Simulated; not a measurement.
System: HfN (space group F-43m).

Computed with an electronic-structure code: plane-wave DFT, no spin polarisation; energies at scaled volumes of the given cell, shape and fractions fixed, counted from the fit's minimum, third-order Birch-Murnaghan fit. All runs: no spin polarisation.

- occupations: Fermi–Dirac
- smearing width: 0.05 eV
- potentials: built-in PAW

Settings that differ: PBEsol: density cutoff 1680 eV, wave cutoff 420 eV, k mesh 9×9×9; LDA: density cutoff 1680 eV, wave cutoff 420 eV, k mesh 9×9×9; PBE0: density cutoff 1680 eV, wave cutoff 420 eV, k mesh 6×6×6; r2SCAN: density cutoff 2000 eV, wave cutoff 500 eV, k mesh 9×9×9.

What does the calculation give for the pressure against volume, with one curve for each functional? The cases: PBEsol; LDA; PBE0; r2SCAN.

The fitted equilibrium volumes, smallest first, are LDA 14.071, PBEsol 14.408, r2SCAN 14.625, PBE0 14.645 Å³/atom. The fitted bulk moduli, smallest first, are PBEsol 201.1, r2SCAN 201.9, PBE0 206.9, LDA 215.1 GPa. For PBEsol, the pressure falls from 7.68 GPa at volume 13.91 Å³/atom to −14.37 GPa at 15.68 Å³/atom, and changes sign near 14.41 Å³/atom. For LDA, the pressure falls from 2.62 GPa at volume 13.91 Å³/atom to −18.54 GPa at 15.68 Å³/atom, and changes sign near 14.08 Å³/atom.

PBEsol:
```
volume (Å³/atom)  pressure (GPa)
           13.91            7.68
           14.20            2.98
           14.50           -1.24
           14.79           -5.03
           15.09           -8.46
           15.38          -11.57
           15.68          -14.37
```

LDA:
```
volume (Å³/atom)  pressure (GPa)
           13.91            2.62
           14.20           -1.94
           14.50           -6.03
           14.79           -9.68
           15.09          -12.95
           15.38          -15.88
           15.68          -18.54
```

PBE0:
```
volume (Å³/atom)  pressure (GPa)
           13.91           11.87
           14.20            6.76
           14.50            2.15
           14.79           -2.03
           15.09           -5.82
           15.38           -9.25
           15.68          -12.34
```

r2SCAN:
```
volume (Å³/atom)  pressure (GPa)
           13.91           11.33
           14.20            6.31
           14.50            1.80
           14.79           -2.25
           15.09           -5.90
           15.38           -9.21
           15.68          -12.21
```

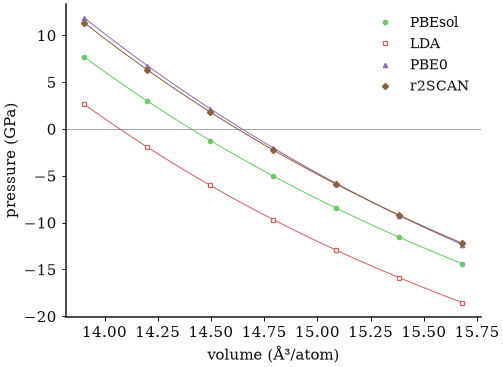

Cost: 32 timed runs behind this (inputs of 2 atoms) took 3.3 s to 8.7 min of wall time each (median 7.6 s), on 2 threads of Intel Xeon at 2.5 GHz (Skylake/Cascade Lake). Among them: LDA single point (7 runs), 3.3 to 4.5 s each; PBEsol single point (7 runs), 3.3 to 5.2 s each; LDA equation of state, 26 s; PBEsol equation of state, 29 s; PBE0 single point (7 runs), 69 to 84 s each; PBE0 equation of state, 8.7 min. Each time covers all that its run computed. The hosts were shared with other jobs. The program was a development build.
